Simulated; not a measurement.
System: NaHO, space group Cmcm (No. 63).

Structure:
```
CELL_PARAMETERS angstrom
1.68374 -5.42595 0.00000
1.68374 5.42595 0.00000
0.00000 0.00000 3.35578
ATOMIC_POSITIONS crystal
Na 0.34031 0.65969 0.25000
Na 0.65969 0.34031 0.75000
H 0.04170 0.95830 0.25000
H 0.95830 0.04170 0.75000
O 0.86961 0.13039 0.75000
O 0.13039 0.86961 0.25000
```

How it was computed, with an electronic-structure code: Born effective charges by linear response at the zone centre, in units of the proton charge, Cartesian axes of the given cell; DFT, PBE, plane waves, PAW. Level: PBE, no spin polarisation.

periodic directions 3; potentials PAW; wave cutoff 420 eV; k mesh 6×6×6.

Describe the result: the mean Born effective charge of each atom. The cases: Na 1; Na 2; H 1; H 2; O 1; O 2.

O 1 and O 2 share the largest size, 1.30 e, and the charges add up to 0.00 e. H 1 and H 2 are equally anisotropic; for H 1: its diagonal components run from 0.12 to 0.45 e.

```csv
atom,mean Born effective charge (e),Born charge xx (e),Born charge zz (e)
Na 1,1.02,1.010,0.983
Na 2,1.02,1.010,0.983
H 1,0.28,0.258,0.449
H 2,0.28,0.258,0.449
O 1,-1.30,-1.268,-1.432
O 2,-1.30,-1.268,-1.432
```

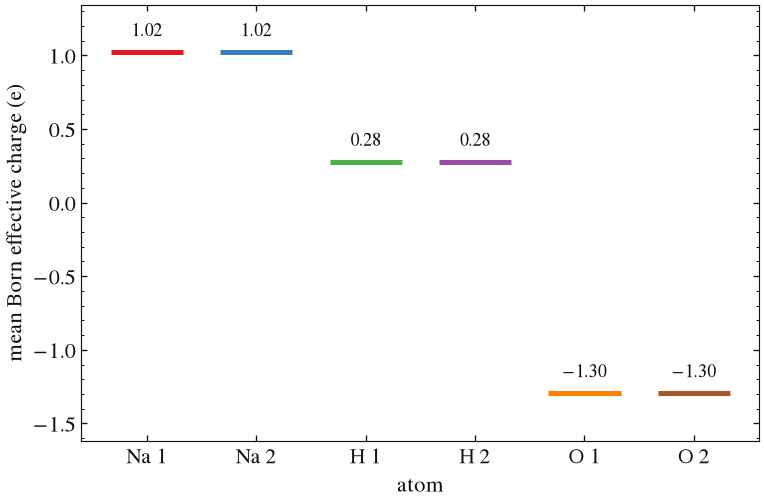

Run time: the run behind this (6 atoms in its input) took 23 s on 4 threads of Intel Xeon 6975P-C (Granite Rapids), with a peak memory of 0.87 GiB. Launch command: `dft run input.yaml --threads 4 --pin off --max-ram 5529MiB --backend cpu --events-out ev --progress --plain --runs-dir out`. The host was shared with other jobs. The program was a development build.
